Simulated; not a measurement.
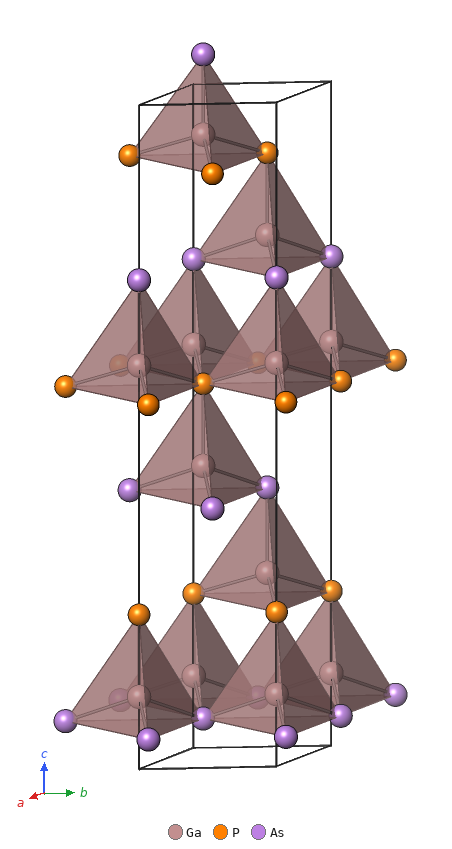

View slightly off an axis, drawn as a polyhedral model. The frame is the conventional unit cell; atoms at its boundary are shown with their periodic copies. Some neighbours outside the box are added.

Ga2AsP, space group P3m1 (No. 156), a = 3.93 Å, b = 3.93 Å, c = 19.10 Å, α = 90.00°, β = 90.00°, γ = 120.00°.

Results below were computed with an electronic-structure code, DFT r2SCAN, scalar-relativistic, plane waves, PAW; the settings were a basis cut at 500 eV, k-points about 0.23 Å⁻¹ apart, Gaussian smearing of 0.05 eV, no spin polarisation.

**Predict the gap.**

A semiconductor at this level, with a gap of 1.48 eV on the k-mesh (the true edges may lie between mesh points, so the gap can be somewhat smaller).

**How far is the cell from zero pressure?**

The computed pressure is 0.8 GPa (compressed: it would expand). The stress isn't hydrostatic: its largest component is 2.2 GPa in size.

Starting structure: a structure listed in the Materials Project. The cell was then strained or its atoms displaced on purpose. It went into a calculation with the program.

At this level of theory the run's own cell isn't at rest (force components up to 1.3 eV/Å), so its distances can differ from those at equilibrium, the more so the softer the solid.

Timing: the r2SCAN single point behind this (12 atoms in its input) took 11 s on 2 threads of AMD EPYC 9R45 (Zen 5), with a peak memory of 1.2 GiB. The command was `dft run input.yaml --threads 2 --pin off --max-ram 5120MiB --backend cpu --events-out ev --progress --plain --runs-dir out`. The host was shared, so the time is rough. The program was a development build.
